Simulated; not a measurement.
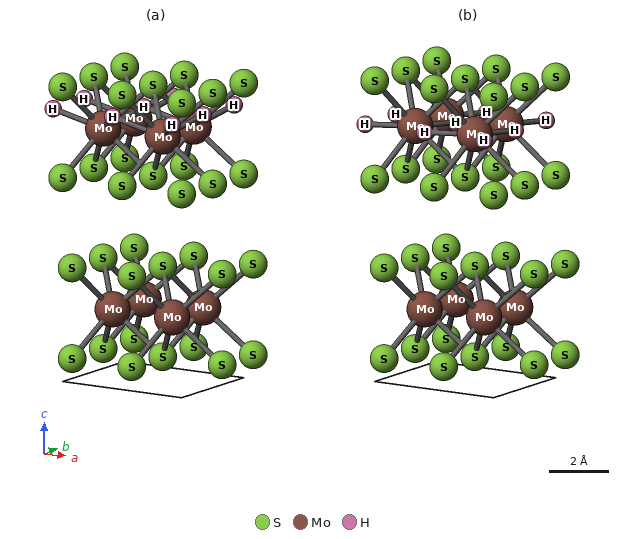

The structure of a slab of composition Mo₂HS₄ (cut from the R3m phase) before (left) and after (right) a constrained relaxation, at one scale.

The picture is a ball-and-stick view of the 2 × 2 repeat of the cell, outlined in the plane, without the vacuum, seen slightly off an axis.

Case: H put at a hollow S-S-S site. The slab is the (0 0 1) face of MoS2 with H on it. 3 atoms are held fixed.

These are results of DFT PBE+D3(BJ), scalar-relativistic, plane waves, PAW, not measurements. (plane-wave cutoff 420 eV; k-point mesh 9 × 9 × 1; occupations gaussian; smearing width 0.05 eV; collinear spin; dipole correction; atoms relaxed in a fixed cell; force threshold 0.03 eV/Å; at most 70 steps)

Question: Summarise the run.

Answer: The energy falls by 0.565 eV per cell of the calculation in 4 accepted moves (5 points after the start). Largest force component left free by the constraints: 2.2 eV/Å at the start, 0.0068 eV/Å at the end. 1 step only repeated the SCF at the same geometry. The largest move is that of the H atom, 0.54 Å along the normal (−c). Largest moves by element: H 0.54 Å, S 0.21 Å, Mo 0.08 Å. The cell stays as it was. Some distances before and after: H–Mo 1.919 → 1.820 Å, Mo–S 2.401 → 2.488 Å. Bond angles that change, for instance: Mo–H–Mo 110.5° → 120.0°, Mo–S–Mo 82.1° → 78.7°.

Limits of the set-up: the periodic images lie only 3.2 Å apart, so the values are limited by the cell's size.

The PBE+D3(BJ) relaxation behind this (7 atoms in its input) took 1.7 min of wall time on 2 threads of Arm Neoverse V2, with a peak memory of 0.56 GiB. The command was `dft run input.yaml --threads 2 --pin off --max-ram 5120MiB --backend cpu --events-out ev --progress --plain --runs-dir out`. The host was shared with other jobs. The program was a development build.
